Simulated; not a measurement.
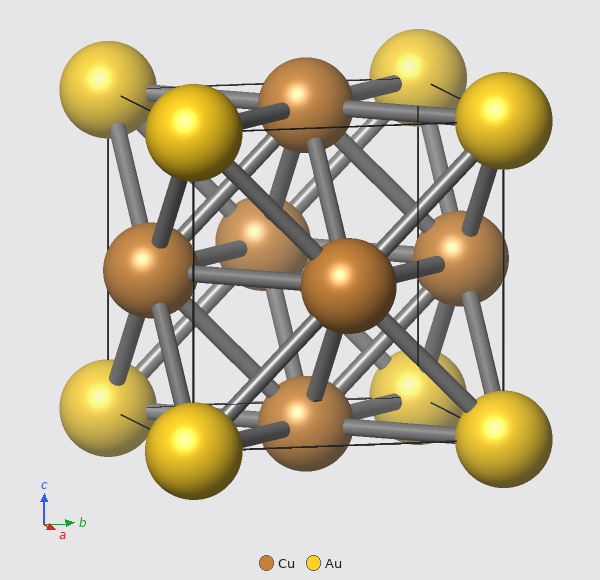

A ball-and-stick rendering, viewed slightly off an axis. The wireframe shows the conventional unit cell.

Cu3Au, Cu₃Au (L1₂) type, space group Pm-3m (No. 221), a = 3.780 Å, b = 3.780 Å, c = 3.780 Å, α = 90.00°, β = 90.00°, γ = 90.00°. Origin of the cell: a structure as deposited in the Crystallography Open Database. Earlier steps of the study may have refined or changed the cell and positions. It was run through an electronic-structure code as a DFT input.

This one geometry was computed with an electronic-structure code (DFT, plane waves, PAW) at four levels of theory: PBE, r2SCAN, PBE with spin-orbit coupling and PBEsol.

Which level gives the highest pressure at this volume, and what does that say about its equilibrium volume?

Answer. Highest: PBE (0.0 GPa), which points to the largest equilibrium volume. Lowest, with the smallest volume: PBEsol (-8.0 GPa). Levels within 0.5 GPa of each other can't be told apart.

How does the band gap change with the level of theory?

Answer. All levels give a metal.

Collect the results in a table.

Answer.
| level | cutoff (eV) | k-mesh of the run's cell | gap (eV) | pressure (GPa) |
| --- | --- | --- | --- | --- |
| PBE | 420 | 12×12×12 | metal | 0.0 |
| r2SCAN | 500 | 12×12×12 | metal | -5.4 |
| PBE with spin-orbit coupling | 420 | 12×12×12 | metal | -0.6 |
| PBEsol | 420 | 12×12×12 | metal | -8.0 |

Gaps are taken on the k-mesh, the band path or extra points of each run.

Wall time of the runs with 4 atoms in the input: PBE single point, 62 s; PBEsol single point, 64 s; r2SCAN single point, 1.8 min; PBE single point with spin-orbit coupling, 3.5 min. They ran on one thread of Arm Neoverse V1. Launch command: `dft run input.yaml --threads 1 --pin off --max-ram 2560MiB --backend cpu --events-out ev --progress --plain --runs-dir out`. This isn't a like-for-like benchmark. The hosts were shared, so the times are rough. The program was a development build.
